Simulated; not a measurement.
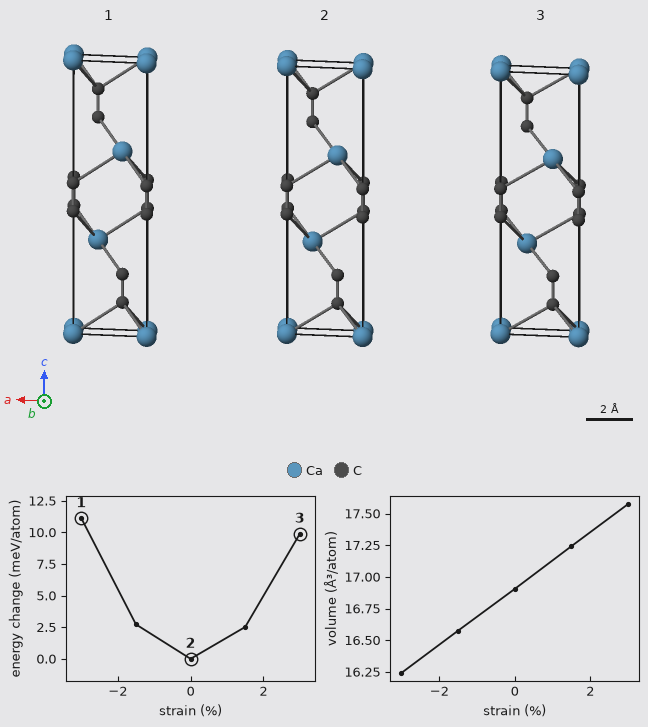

Members of a series of calculations on crystalline CaC2 (set up in R-3m), marked on the first curve. The picture is a ball-and-stick view of the cell of the calculation, seen from a free direction.

These are results of DFT r2SCAN, scalar-relativistic, plane waves, PAW, not measurements. Set-up: plane-wave cutoff 500 eV; k-point mesh 9 × 9 × 2; occupations gaussian; smearing width 0.02 eV; no spin polarisation.

### Describe the series.

Biaxial strain in the a–b plane, c and atoms relaxed. 1 (strain −3.0 %): energy change 11.1 meV/atom, volume 16.24 Å³ per atom. 2 (strain 0.0 %): energy change 0.0 meV/atom, volume 16.90 Å³ per atom. 3 (strain 3.0 %): energy change 9.9 meV/atom, volume 17.57 Å³ per atom. The rest compares 1 with 3. Cell: a = b 3.746 → 3.977 Å (+6.2 %), c 12.031 → 11.545 Å (−4.0 %). Volume +8.2 %. Near-neighbour distances before and after: C–Ca 2.567 → 2.639 Å, C–C 1.243 → 1.248 Å.

Wall-clock times with 9 atoms in the input, where recorded: r2SCAN single point, 13 s; r2SCAN cell relaxation (4 runs), 2.3 to 2.8 min each. They ran on one thread (processor not recorded). The times give a sense of scale, and aren't a controlled comparison. The program was a development build.
